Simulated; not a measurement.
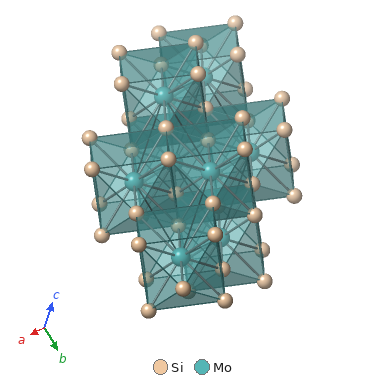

System: a slab cut from Si₂Mo (slab content Si₈Mo₄), space group I4/mmm (No. 139). The picture shows the bulk cell.

The given structure:
```xyz
3
Lattice="-1.5950 1.5950 3.9107 1.5950 -1.5950 3.9107 1.5950 1.5950 -3.9107" Properties=species:S:1:pos:R:3 pbc="T T T"
Si    0.0000    0.0000    2.6210
Si    0.0000    0.0000    5.2004
Mo    0.0000    0.0000    0.0000
```

One of the inputs:
```
crystal:
  lattice:
    - [3.190070171, 0.0, 0.0]
    - [-1.5950350855, 4.2234640854, 0.0]
    - [0.0, 0.0, 25.8408972767]
  atoms:
    - { symbol: Si, position: [0.4298983552, 0.8597967103, 0.2902375997] }
    - { symbol: Mo, position: [0.1426273687, 0.2852547374, 0.3285376729] }
    - { symbol: Si, position: [0.8553563823, 0.7107127645, 0.3668377462] }
    - { symbol: Si, position: [0.5725257239, 0.1450514478, 0.4045458178] }
    - { symbol: Mo, position: [0.2852547374, 0.5705094749, 0.442845891] }
    - { symbol: Si, position: [0.997983751, 0.9959675019, 0.4811459642] }
    - { symbol: Si, position: [0.7151530926, 0.4303061852, 0.5188540358] }
    - { symbol: Mo, position: [0.4278821061, 0.8557642123, 0.557154109] }
    - { symbol: Si, position: [0.1406111197, 0.2812222394, 0.5954541822] }
    - { symbol: Si, position: [0.8577804613, 0.7155609226, 0.6331622538] }
    - { symbol: Mo, position: [0.5705094749, 0.1410189497, 0.6714623271] }
    - { symbol: Si, position: [0.2832384884, 0.5664769768, 0.7097624003] }
basis:
  ecutwfc: 420
kpoints:
  mp_grid: { grid: [12, 8, 1] }
hamiltonian:
  xc: pbesol
scf:
  occupations: { method: gaussian, width: 0.1 }
output:
  forces: true
  eigenvalues: true
  write_density: true
  write_potential: true
  elf: true
  volumetric_format: npy
relax:
  adjacent_minimum: "off"
  f_tol: 0.02
  max_steps: 60
efield:
  axis: 3
  dipole_correction: true
  ramp_width: 0.04
```

Run as:
```bash
dft run input.yaml --threads 1 --pin off --max-ram 2560MiB --backend cpu --events-out ev --progress --plain --runs-dir out
```

Method: spacing and rumpling of the atomic planes of a slab cut from the relaxed bulk cell along the Miller plane (conventional indices), bottom to top, after all atoms relax, plane waves with PAW datasets, Γ-centred k mesh. Level: PBEsol, no spin polarisation.

```csv
setting,value
space group in which the indices count,139
Miller index h,1
Miller index k,0
Miller index l,1
top plane,Si
bottom plane,Si
planes,12
surface cell,"(1, 1)"
slab thickness as cut,10.84 Å
vacuum,15 Å
surface area,13.47 Å²
surface a,3.19 Å
surface b,4.515 Å
surface angle,110.7 °
slab atoms,12
wave cutoff,420 eV
k mesh,12×8×1
occupations,Gaussian
smearing width,0.1 eV
boundary,dipole corrected
```

What does the calculation give for the spacing change of each pair of planes? The cases: 1–2; 2–3; 3–4; 4–5; 5–6; 6–7; 7–8; 8–9; 9–10; 10–11; 11–12.

The least value, −0.090 Å, is that of 2–3 and 10–11, and the largest, 0.031 Å, that of 4–5 and 8–9. In rising order: 2–3 (−0.090), 10–11 (−0.090), 1–2 (−0.089), 11–12 (−0.089), 5–6 (−0.021), 7–8 (−0.021), 3–4 (0.006), 9–10 (0.006), 6–7 (0.011), 4–5 (0.031), 8–9 (0.031), in Å. The spacing to next, in Å, is 0.901 for 1–2, 0.900 for 2–3, 0.980 for 3–4, 1.021 for 4–5, 0.969 for 5–6, 0.985 for 6–7, 0.969 for 7–8, 1.021 for 8–9, 0.980 for 9–10, 0.900 for 10–11 and 0.901 for 11–12. The content of the two planes is Si and Mo for 1–2, Mo and Si for 2–3, Si and Si for 3–4, Si and Mo for 4–5, Mo and Si for 5–6, Si and Si for 6–7, Si and Mo for 7–8, Mo and Si for 8–9, Si and Si for 9–10, Si and Mo for 10–11 and Mo and Si for 11–12.

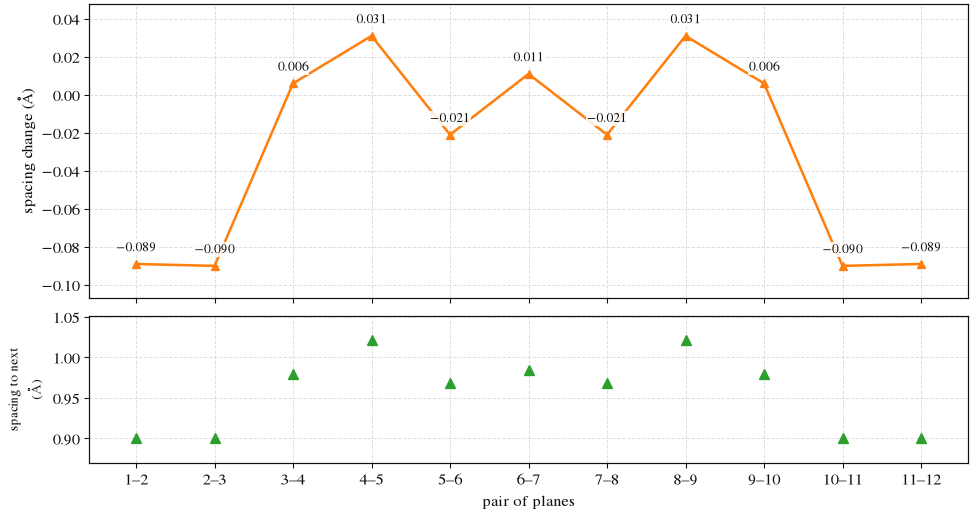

Caveats: k mesh lowers the symmetry; xc potential rough in thin density.

Wall times: PBEsol single point (2 runs, 3 to 12 atoms), 27 s to 5.2 min each on one thread of Intel Xeon at 2.5 GHz (Skylake/Cascade Lake); PBEsol cell relaxation (3 atoms), 3.2 min on one thread of Arm Neoverse N1; PBEsol relaxation (12 atoms), 20 min on one thread of Intel Xeon at 2.5 GHz (Skylake/Cascade Lake). Each time covers all that its run computed. The hosts were shared, and the program was a development build.
